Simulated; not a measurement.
# Density-of-states calculation of OsO2 (part 2 of 2)

OsO2 (P4₂/mnm, 6 atoms in the cell); DFT PBE+U, spin-orbit coupling, plane waves, PAW, Ueff = 2 eV on Os d; cutoff 420 eV, 6×6×8 k-mesh, Gaussian smearing of 0.05 eV. The structure derives from an entry of the Crystallography Open Database.

Geometry of the input (Å; fractional positions):
```
4.5452  0.0000  0.0000
0.0000  4.5452  0.0000
0.0000  0.0000  3.2018
Os 0.0000  0.0000  0.0000
Os 0.5000  0.5000  0.5000
O  0.3057  0.3057  0.0000
O  0.1943  0.8057  0.5000
O  0.6943  0.6943  0.0000
O  0.8057  0.1943  0.5000
```

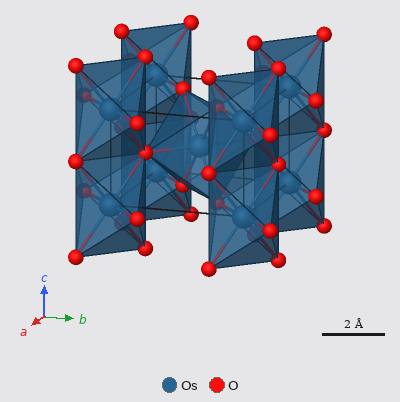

*The structure as given in the input (polyhedral view of the cell of the calculation, seen slightly off an axis; polyhedra are completed across the faces of the cell). An atom can appear more than once, as a periodic image.*

### What the program printed, continued
```
SCF iter   1: F=—  HF=-25089.226726 eV  |F-HF|=—  |Δ(HF+E_count)|=         —  Δρ=1.02e-1  dr2=1.59e0  dr2_m=1.61e0  ethr=2.84e-3  |M|=5.16e-16 ∫|m|=2.19e0 μB  |m|>n=0.0e0 m-floor=0.0e0 τ_xc=5.0e-15 mc-row=0.0e0 uncertified=4  β_m=0.30  ⟨swp⟩=1.2  Hψ=18519  notcnv=0
preconditioner: auto → Resta (q_TF=auto, 2.654 Å⁻¹)  ε∞=8.3  [insulator: Δε(μ)=0.057 eV  Ē_g=10.653 eV  σ=0.050 eV  W_gap=0.58  n_scr=18 (ndim 8)  ℏωp=28.9 eV  f_vac=0.000  D(μ)=0.66/eV (n_scr^D=0)  ε∞_Penn≈8.3]
spin=Noncollinear: Resta preconditioning applied to the charge; magnetization (m_x, m_y, m_z) channels mix plain (no charge-response kernel on spin).
SCF iter   2: F=—  HF=-25089.334639 eV  |F-HF|=—  |Δ(HF+E_count)|=   1.08e-1  Δρ=7.39e-2  dr2=8.46e-1  dr2_m=8.49e-1  ethr=2.84e-3  |M|=9.56e-17 ∫|m|=2.14e0 μB  |m|>n=0.0e0 m-floor=0.0e0 τ_xc=2.2e-2 mc-row=0.0e0  β_m=0.30  ⟨swp⟩=2.0  Hψ=3565  notcnv=0
SCF iter   3: F=—  HF=-25089.368305 eV  |F-HF|=—  |Δ(HF+E_count)|=   3.37e-2  Δρ=5.36e-2  dr2=3.66e-2  dr2_m=4.50e-1  ethr=1.51e-3  |M|=2.06e-16 ∫|m|=2.11e0 μB  |m|>n=0.0e0 m-floor=0.0e0 τ_xc=3.4e-2 mc-row=0.0e0  β_m=0.30  ⟨swp⟩=2.8  Hψ=6487  notcnv=0  defer=124
SCF iter   4: F=—  HF=-25089.441900 eV  |F-HF|=—  |Δ(HF+E_count)|=   7.36e-2  Δρ=3.88e-2  dr2=1.43e-2  dr2_m=2.38e-1  ethr=6.53e-5  |M|=1.24e-16 ∫|m|=2.09e0 μB  |m|>n=0.0e0 m-floor=0.0e0 τ_xc=4.2e-2 mc-row=0.0e0  β_m=0.30  ⟨swp⟩=2.5  Hψ=5269  notcnv=0  defer=352
SCF iter   5: F=—  HF=-25089.485428 eV  |F-HF|=—  |Δ(HF+E_count)|=   4.35e-2  Δρ=2.81e-2  dr2=1.81e-3  dr2_m=1.26e-1  ethr=2.55e-5  |M|=7.18e-17 ∫|m|=2.07e0 μB  |m|>n=0.0e0 m-floor=0.0e0 τ_xc=4.7e-2 mc-row=0.0e0  β_m=0.30  ⟨swp⟩=2.0  Hψ=5788  notcnv=0  defer=352
SCF iter   6: F=—  HF=-25089.506737 eV  |F-HF|=—  |Δ(HF+E_count)|=   2.13e-2  Δρ=2.05e-2  dr2=5.35e-4  dr2_m=6.75e-2  ethr=3.24e-6  |M|=6.69e-17 ∫|m|=2.06e0 μB  |m|>n=0.0e0 m-floor=0.0e0 τ_xc=5.0e-2 mc-row=0.0e0  β_m=0.30  ⟨swp⟩=2.1  Hψ=5741  notcnv=0  defer=352
SCF iter   7: F=—  HF=-25089.518454 eV  |F-HF|=—  |Δ(HF+E_count)|=   1.17e-2  Δρ=1.49e-2  dr2=3.58e-5  dr2_m=3.63e-2  ethr=9.55e-7  |M|=1.63e-16 ∫|m|=2.05e0 μB  |m|>n=0.0e0 m-floor=0.0e0 τ_xc=5.3e-2 mc-row=0.0e0  β_m=0.30  ⟨swp⟩=2.0  Hψ=5845  notcnv=0  defer=352
Mixer restart at iter 7: flushing history
spin-set hold released at iteration 7 (site moments contracting): the magnetisation degrees of freedom join the quasi-Newton model from the next iteration; the mixer history was flushed
SCF iter   8: F=—  HF=-25089.525147 eV  |F-HF|=—  |Δ(HF+E_count)|=         —  Δρ=1.08e-2  dr2=2.25e-5  dr2_m=1.92e-2  ethr=6.40e-8  |M|=1.91e-16 ∫|m|=2.05e0 μB  |m|>n=0.0e0 m-floor=0.0e0 τ_xc=5.4e-2 mc-row=0.0e0  β_m=0.30  ⟨swp⟩=3.0  Hψ=6876  notcnv=0  defer=352
SCF iter   9: F=—  HF=-25089.528782 eV  |F-HF|=—  |Δ(HF+E_count)|=   3.63e-3  Δρ=7.85e-3  dr2=1.65e-5  dr2_m=1.03e-2  ethr=4.02e-8  |M|=3.83e-17 ∫|m|=2.05e0 μB  |m|>n=0.0e0 m-floor=0.0e0 τ_xc=5.6e-2 mc-row=0.0e0  β_m=0.65  ⟨swp⟩=3.2  Hψ=6874  notcnv=0  defer=352
SCF iter  10: F=—  HF=-25089.533409 eV  |F-HF|=—  |Δ(HF+E_count)|=   4.63e-3  Δρ=3.57e-4  dr2=1.59e-6  dr2_m=5.72e-5  ethr=2.94e-8  |M|=8.61e-17 ∫|m|=2.04e0 μB  |m|>n=0.0e0 m-floor=0.0e0 τ_xc=6.0e-2 mc-row=0.0e0  β_m=0.82  ⟨swp⟩=3.2  Hψ=8568  notcnv=0  defer=352
SCF iter  11: F=—  HF=-25089.533595 eV  |F-HF|=—  |Δ(HF+E_count)|=   1.86e-4  Δρ=2.41e-4  dr2=4.64e-6  dr2_m=2.21e-5  ethr=2.83e-9  |M|=8.61e-17 ∫|m|=2.04e0 μB  |m|>n=0.0e0 m-floor=0.0e0 τ_xc=6.1e-2 mc-row=0.0e0  β_m=0.91  ⟨swp⟩=3.1  Hψ=7533  notcnv=0  defer=352
SCF iter  12: F=—  HF=-25089.533715 eV  |F-HF|=—  |Δ(HF+E_count)|=   1.20e-4  Δρ=2.38e-4  dr2=3.12e-5  dr2_m=3.39e-6  ethr=2.83e-9  |M|=5.26e-17 ∫|m|=2.04e0 μB  |m|>n=0.0e0 m-floor=0.0e0 τ_xc=6.2e-2 mc-row=0.0e0  β_m=0.84  ⟨swp⟩=3.1  Hψ=7734  notcnv=0  defer=352
SCF iter  13: F=—  HF=-25089.533716 eV  |F-HF|=—  |Δ(HF+E_count)|=   4.07e-7  Δρ=8.86e-5  dr2=1.84e-6  dr2_m=1.55e-6  ethr=2.83e-9  |M|=4.79e-17 ∫|m|=2.04e0 μB  |m|>n=0.0e0 m-floor=0.0e0 τ_xc=6.3e-2 mc-row=0.0e0  β_m=0.92  ⟨swp⟩=3.1  Hψ=6973  notcnv=0  defer=352
SCF iter  14: F=—  HF=-25089.533721 eV  |F-HF|=—  |Δ(HF+E_count)|=   5.27e-6  Δρ=4.79e-5  dr2=1.91e-7  dr2_m=3.59e-7  ethr=2.83e-9  |M|=1.00e-16 ∫|m|=2.03e0 μB  |m|>n=0.0e0 m-floor=0.0e0 τ_xc=6.3e-2 mc-row=0.0e0  β_m=0.96  ⟨swp⟩=2.0  Hψ=5856  notcnv=0  defer=352
iter 15 did not close the SCF: its close was put off for a magnetic moment that had not settled (scf_convergence_deferred on its scf_iter line)
SCF iter  15: F=-25089.533722 eV  HF=-25089.533722 eV  |F-HF|=8.98e-8  |Δ(HF+E_count)|=   1.28e-6  Δρ=2.43e-5  dr2=3.83e-8  dr2_m=9.16e-8  ethr=1.79e-10  |M|=3.06e-16 ∫|m|=2.03e0 μB  |m|>n=0.0e0 m-floor=0.0e0 τ_xc=6.3e-2 mc-row=0.0e0  β_m=0.98  ⟨swp⟩=13.2  Hψ=24684  notcnv=0
iter 16 did not close the SCF: its close was put off for a magnetic moment that had not settled (scf_convergence_deferred on its scf_iter line)
SCF iter  16: F=-25089.533723 eV  HF=-25089.533723 eV  |F-HF|=6.48e-9  |Δ(HF+E_count)|=   4.33e-7  Δρ=5.08e-6  dr2=2.16e-9  dr2_m=4.55e-9  ethr=6.85e-11  |M|=4.79e-17 ∫|m|=2.03e0 μB  |m|>n=0.0e0 m-floor=0.0e0 τ_xc=6.3e-2 mc-row=0.0e0  β_m=0.99  ⟨swp⟩=5.3  Hψ=20891  notcnv=0
SCF iter  17: F=-25089.533723 eV  HF=-25089.533723 eV  |F-HF|=4.15e-10  |Δ(HF+E_count)|=   2.49e-8  Δρ=7.06e-7  dr2=1.69e-10  dr2_m=1.73e-10  ethr=3.86e-12  |M|=1.77e-16 ∫|m|=2.03e0 μB  |m|>n=0.0e0 m-floor=0.0e0 τ_xc=6.3e-2 mc-row=0.0e0  ⟨swp⟩=5.4  Hψ=19428  notcnv=0
SCF 1 converged in 17 iterations: F = -25089.533723 eV  dr2 = 1.69e-10
  greatest PAW one-centre occupation: 1.000 electrons in one spin orbital (limit 2), on the Os atom at site 1 (counted from 0), in its partial waves of l = 0
SCF converged after 17 iterations
Magnetization: |M| = 0.0000 μB,  M = (-0.0000, -0.0000, -0.0000) μB
Absolute magnetization: 2.0431 μB (∫|m|, with the PAW one-centre terms)
  site 0: m = (-0.0000, -0.0000, -0.5383) μB, |m| = 0.5383 μB  (R = 0.81 Å)
  site 1: m = (+0.0000, -0.0000, +0.5383) μB, |m| = 0.5383 μB  (R = 0.81 Å)
  site 2: m = (+0.0000, +0.0000, -0.0092) μB, |m| = 0.0092 μB  (R = 0.81 Å)
  site 3: m = (+0.0000, -0.0000, +0.0092) μB, |m| = 0.0092 μB  (R = 0.81 Å)
  site 4: m = (-0.0000, -0.0000, -0.0092) μB, |m| = 0.0092 μB  (R = 0.81 Å)
  site 5: m = (+0.0000, +0.0000, +0.0092) μB, |m| = 0.0092 μB  (R = 0.81 Å)
Free energy (F): -25089.533723 eV
Harris-Foulkes:  -25089.533723 eV  (|F-HF|=4.15e-10)
Internal energy: -25089.533069 eV  (E = F + TS)
E sigma→0 (E₀):  -25089.533396 eV
Entropy (-TS):   -0.000654 eV (-0.109 meV/atom)
Fermi energy:    13.671079 eV
--- Per-component energies (eV) ---
  E_band       = -443.265553
  E_kinetic    = 1820.831784
  E_local      = -3833.902214  (includes V_loc(G=0)·N_el)
  E_nonlocal   = 173.333008
  E_hartree    = 1446.958364
  E_xc         = -822.048748
  E_vxc        = -936.341167  (∫ρ·V_xc dr)
  E_hubbard    = 3.193478  (on-site DFT+U / exact-exchange correction)
  E_vhub       = -5.703185  (the Hubbard potential's part of the band-sum identity)
  E_paw        = -18702.657877  (= ΣΔE_a)
  E_vpaw       = -555.410434  (= ΣTr[D̂ρ^β])
  E_aug_tail   = 0.009739  (compensation charges beyond the density's cutoff)
  E_ewald      = -5175.250602
  E_smearing   = -0.000654  (= −TS)
  E_closure    = -0.000000  (closes the sum)
  Σ components = -25089.533723   (vs F -25089.533723, Δ=0.00e0)
--- Hubbard shell moments (per corrected site; Tr N, ν in electrons; μ in μ_B) ---
  shell 0: Tr N=6.0451  μ_S=(-0.0000, +0.0000, -0.8556)  μ_L=(-0.0000, -0.0000, -0.0571)  μ=(-0.0000, +0.0000, -0.9127)  ν=0.4025 along (-0.000, +0.000, -1.000)
  shell 1: Tr N=6.0451  μ_S=(+0.0000, -0.0000, +0.8556)  μ_L=(+0.0000, -0.0000, +0.0571)  μ=(+0.0000, -0.0000, +0.9127)  ν=0.4025 along (+0.000, +0.000, +1.000)
--- Specified on-site occupations, and those of the state reported ---
  electrons in the specified blocks: 12.0975 specified, 12.0901 found
  site 1 (l=d): largest change of an orbital's occupation 0.0147; electrons 6.0487 specified, 6.0451 found; spectral distance 0.0130
  site 0 (l=d): largest change of an orbital's occupation 0.0147; electrons 6.0487 specified, 6.0451 found; spectral distance 0.0130
--- Forces (eV/Å), atoms counted from 1 ---
  atom   1  Os     0.00000000     0.00000000    -0.00000000
  atom   2  Os     0.00000000     0.00000000     0.00000000
  atom   3  O      0.10241298     0.10241298     0.00000000
  atom   4  O     -0.10241298     0.10241298     0.00000000
  atom   5  O     -0.10241298    -0.10241298     0.00000000
  atom   6  O      0.10241298    -0.10241298    -0.00000000
  max |Σ_I F_I| component: 5.55e-17 eV/Å
--- Stress (GPa, compression-positive) ---
        2.214335       0.000000       0.000000
        0.000000       2.214335       0.000000
        0.000000       0.000000       1.393357
  P = ⅓ Tr σ = 1.9407 GPa (19.407 kbar)
--- Band table (eV; the first three rows and the last of 50) ---
  k-point 0: bands = ["-73.0490", "-73.0490", "-72.6145", "-72.6145", "-41.4012", "-41.4012", "-41.1718", "-41.1718", "-29.5592", "-29.5592", "-29.1564", "-29.1564", "-28.8909", "-28.8909", "-28.8504", "-28.8504", "-7.0516", "-7.0516", "-5.8767", "-5.8767", "-4.9923", "-4.9923", "-4.7587", "-4.7587", "4.3047", "4.3047", "4.7661", "4.7661", "6.0903", "6.0903", "6.5246", "6.5246", "6.6472", "6.6472", "8.8967", "8.8967", "9.0065", "9.0065", "9.2702", "9.2702", "10.4271", "10.4271", "10.9415", "10.9415", "10.9901", "10.9901", "11.1144", "11.1144", "11.5094", "11.5094", "11.6646", "11.6646", "11.7982", "11.7982", "12.0280", "12.0280", "13.4594", "13.4594", "15.9460", "15.9460", "16.1351", "16.1351", "18.0142", "18.0142", "18.8247", "18.8247", "19.1872", "19.1872"]
  k-point 1: bands = ["-73.0484", "-73.0484", "-72.6139", "-72.6139", "-41.4033", "-41.4033", "-41.1744", "-41.1744", "-29.5593", "-29.5593", "-29.1729", "-29.1729", "-28.9046", "-28.9046", "-28.8491", "-28.8491", "-6.9090", "-6.9090", "-5.8062", "-5.8062", "-5.0507", "-5.0507", "-4.8421", "-4.8421", "4.5294", "4.5294", "4.9269", "4.9269", "6.2437", "6.2437", "6.5713", "6.5713", "6.6756", "6.6756", "8.3888", "8.3888", "9.1309", "9.1309", "9.4044", "9.4044", "9.6538", "9.6538", "10.1363", "10.1363", "10.4780", "10.4780", "11.2775", "11.2775", "11.7841", "11.7841", "12.0517", "12.0517", "12.1511", "12.1511", "12.4081", "12.4081", "13.7521", "13.7521", "15.8945", "15.8945", "16.3158", "16.3158", "18.3802", "18.3802", "18.5625", "18.5625", "18.7883", "18.7883"]
  k-point 2: bands = ["-73.0471", "-73.0471", "-72.6126", "-72.6126", "-41.4082", "-41.4082", "-41.1808", "-41.1808", "-29.5601", "-29.5601", "-29.2125", "-29.2125", "-28.9379", "-28.9379", "-28.8441", "-28.8441", "-6.5338", "-6.5338", "-5.6599", "-5.6599", "-5.1828", "-5.1828", "-5.0413", "-5.0413", "5.1399", "5.1399", "5.3355", "5.3355", "6.6146", "6.6146", "6.6983", "6.6983", "6.8716", "6.8716", "7.4413", "7.4413", "8.4292", "8.4292", "9.2560", "9.2560", "9.5265", "9.5265", "9.6548", "9.6548", "9.8573", "9.8573", "10.5676", "10.5676", "12.0932", "12.0932", "12.4424", "12.4424", "12.5558", "12.5558", "13.1718", "13.1718", "14.3491", "14.3491", "15.5125", "15.5125", "16.9133", "16.9133", "17.8361", "17.8361", "18.1674", "18.1674", "19.2068", "19.2068"]
  k-point 49: bands = ["-73.0455", "-73.0455", "-72.6109", "-72.6109", "-41.4153", "-41.4153", "-41.1898", "-41.1898", "-29.5646", "-29.5646", "-29.2678", "-29.2678", "-28.9828", "-28.9828", "-28.8369", "-28.8369", "-5.6116", "-5.6116", "-5.5883", "-5.5883", "-5.4240", "-5.4240", "-5.4205", "-5.4205", "5.8033", "5.8033", "5.8726", "5.8726", "6.1037", "6.1037", "6.4799", "6.4799", "6.9672", "6.9672", "7.0303", "7.0303", "8.5607", "8.5607", "8.6342", "8.6342", "9.4152", "9.4152", "9.9344", "9.9344", "10.7444", "10.7444", "10.8341", "10.8341", "12.1210", "12.1210", "12.5072", "12.5072", "12.6340", "12.6340", "13.2077", "13.2077", "14.0076", "14.0076", "14.7931", "14.7931", "17.1655", "17.1655", "17.4838", "17.4838", "18.1958", "18.1958", "18.4512", "18.4512"]
Occupation matrices written to [file]
--- Löwdin populations: 6 sites ---
  site symbol       q [e]
     0     Os     14.5319
     1     Os     14.5319
     2      O      6.6783
     3      O      6.6783
     4      O      6.6783
     5      O      6.6783
  spilling = 0.003980 (of n_electrons = 56.000000)
--- Occupation matrices: 2 shells (run DFT+U table (all-electron-ortho-atomic); ε = 1.88e-3) ---
  Os0 d_5D: site group D2h (mmm)
  Os0 d_5D spinor Tr n = 6.0451  λ = 0.334 0.360 0.364 0.371 0.406 0.419 0.918 0.928 0.970 0.976  [xz 0.40 E1/2g(1.00) | xz 0.46 E1/2g(1.00) | xz 0.46 E1/2g(1.00) | xy 0.46 E1/2g(1.00) | xy 0.68 E1/2g(1.00) | x2-y2 0.51 E1/2g(1.00) | x2-y2 0.79 E1/2g(1.00) | xz 0.48 E1/2g(1.00) | z2 0.58 E1/2g(1.00) | z2 0.61 E1/2g(1.00)]
  specified occupation → Os0 d_5D spinor: matrix, ‖Δ‖_F = 0.0175, Tr Δ = +0.0037, displaced = 0.0161, d_λ = 0.0130; orbital distance = 0.1312
  Os1 d_5D: site group D2h (mmm)
  Os1 d_5D spinor Tr n = 6.0451  λ = 0.334 0.360 0.364 0.371 0.406 0.419 0.918 0.928 0.970 0.976  [xz 0.40 E1/2g(1.00) | xz 0.46 E1/2g(1.00) | xz 0.46 E1/2g(1.00) | xy 0.46 E1/2g(1.00) | xy 0.68 E1/2g(1.00) | x2-y2 0.51 E1/2g(1.00) | x2-y2 0.79 E1/2g(1.00) | xz 0.48 E1/2g(1.00) | z2 0.58 E1/2g(1.00) | z2 0.61 E1/2g(1.00)]
  specified occupation → Os1 d_5D spinor: matrix, ‖Δ‖_F = 0.0175, Tr Δ = +0.0037, displaced = 0.0161, d_λ = 0.0130; orbital distance = 0.1312
  Tr n, λ and their labels are of the run-group-symmetrised matrices; stabiliser: 16 of 32 elements of G0×{1,Θ} (closed), max defect 3.6e-15 at τ = 4.0e-4
```

### Results in brief

| quantity | value |
| --- | --- |
| outcome | converged |
| space group (tolerance 0.01 Å) | P4₂/mnm (136) |
| electrons treated | 56 |
| free energy | −25089.5337 eV |
| Fermi energy | 13.671 eV |
| gap on the k-point mesh | none (metallic) |
| net moment of the cell | 0.00 μB |
| integrated absolute moment | 2.04 μB |
| pressure | 1.94 GPa |
| largest force (length of the vector) | 0.145 eV/Å |
| hardware | 4 threads of Arm Neoverse V2, 24 GiB of memory available, shared host |
| wall time | 51 s (CPU time 3.3 min) |
| peak memory | 1 GiB |

### Remarks

Warnings of the run: the SCF threshold is looser than advised for the printed stress; the structure was made exactly symmetric.
